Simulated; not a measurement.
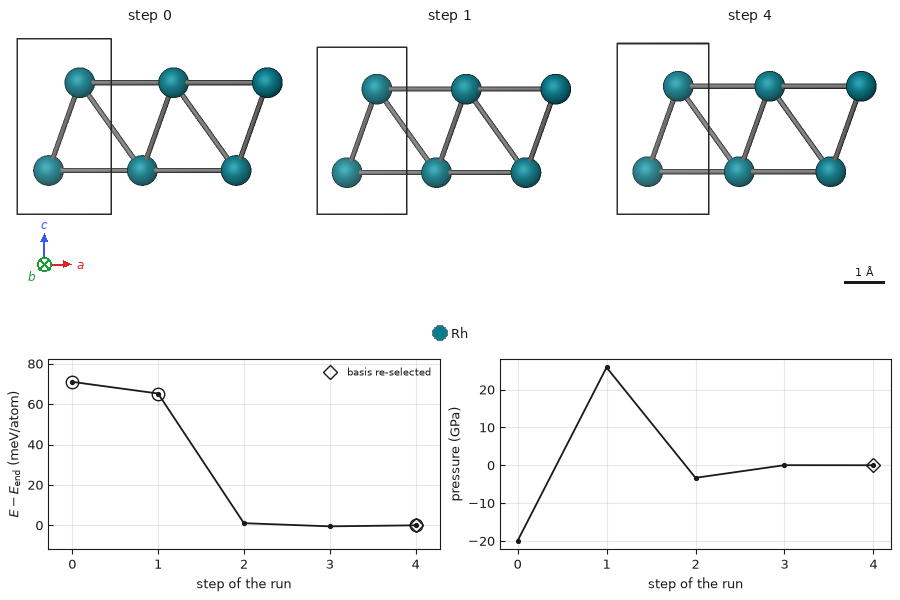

Frames of a relaxation of a crystal of Rh (set up in P6_3/mmc) (coarse preliminary run), marked on the history of the run. Style: ball-and-stick. Shown: the cell of the calculation, repeated 3 × 1 × 1 with one cell outlined, along the b axis.

Computed with DFT LDA, scalar-relativistic, plane waves, PAW. (plane-wave cutoff 420 eV; k-point mesh 12 × 12 × 4; occupations gaussian; smearing width 0.1 eV; no spin polarisation; cell and atoms relaxed; force threshold 0.05 eV/Å; at most 80 steps)

Question: What happens along the run?

Answer: The energy falls by 71.0 meV per atom in 3 accepted moves (4 points after the start). All forces vanish by symmetry, so only the cell relaxes. The pressure goes from −19.93 to 0.03 GPa. The SCF was repeated once at an unchanged geometry on a basis and grid sized afresh for the cell, which shifted the energy by 0.5 meV per atom at most. The atoms keep their places relative to the cell (all moves are under 0.005 Å). The drawn cell changes as follows: a = b 2.731 → 2.664 Å (−2.4 %), c 4.428 → 4.309 Å (−2.7 %); the volume changes by −7.4 %. Among the contacts that change: Rh–Rh 2.718 → 2.647 Å, Rh–Rh 2.731 → 2.664 Å. The space group stays P6_3/mmc (No. 194). The run took 3.1 s on 1 thread of AMD EPYC 9R45 96-Core Processor (Zen 5), with other jobs on the host, peak memory 0.37 GiB. Energy changes below include the shifts from bases selected anew. From step 0 to 1: volume −13.5 %, energy −5.8 meV per atom. From step 1 to 4: volume +7.1 %, energy −65.3 meV per atom.
